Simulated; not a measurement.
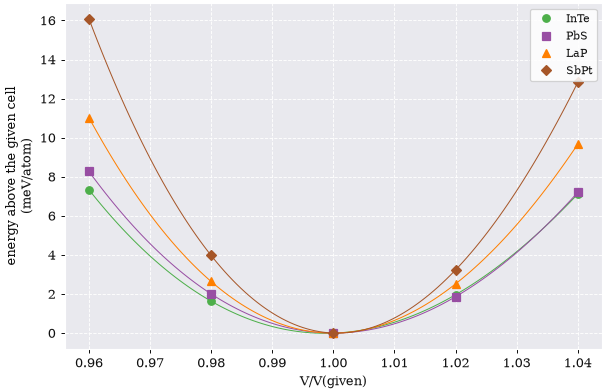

Calculation: plane-wave density functional theory, PAW datasets, Gaussian smearing 0.05 eV: equation of state, the given cell scaled in volume with shape and atoms relaxed at each volume (as far as symmetry leaves them free); third-order Birch-Murnaghan fit. Level: PBEsol, no spin polarisation.

```csv
setting,value
PAW set,soft_2
wave cutoff,420 eV
k mesh,10×10×10
```

Caption: Energy above the given cell against V/V(given), with one curve for each compound, for InTe, LaP, PbS and SbPt (all in space group Fm-3m (No. 225)).

V(given) differs: InTe 29.20 Å³/atom, PbS 25.71 Å³/atom, LaP 26.71 Å³/atom, SbPt 20.49 Å³/atom.

The fitted equilibrium volumes, smallest first, are SbPt 20.50, PbS 25.71, LaP 26.71, InTe 29.16 Å³/atom. The fitted bulk moduli, smallest first, are InTe 50, PbS 60, LaP 77, SbPt 140 GPa.

Input of one of the runs behind the figure:
```
crystal:
  lattice:
    - [0.0, 2.9489108342, 2.9489108342]
    - [2.9489108342, 0.0, 2.9489108342]
    - [2.9489108342, 2.9489108342, 0.0]
  atoms:
    - { symbol: La, position: [0.5, 0.5, 0.5] }
    - { symbol: P, position: [0.0, 0.0, 0.0] }
basis:
  ecutwfc: 420
  ecutrho_ratio: 4
kpoints:
  mp_grid: { grid: [10, 10, 10] }
hamiltonian:
  xc: pbesol
scf:
  occupations: { method: gaussian, width: 0.05 }
output:
  forces: true
  stress: true
  eigenvalues: true
```

Timing: 20 of the runs behind this (PBEsol single point; inputs of 2 atoms) needed 1.2 to 4.3 s of wall time each (median 1.3 s), on 4 threads (processor not recorded). The program was a development build.
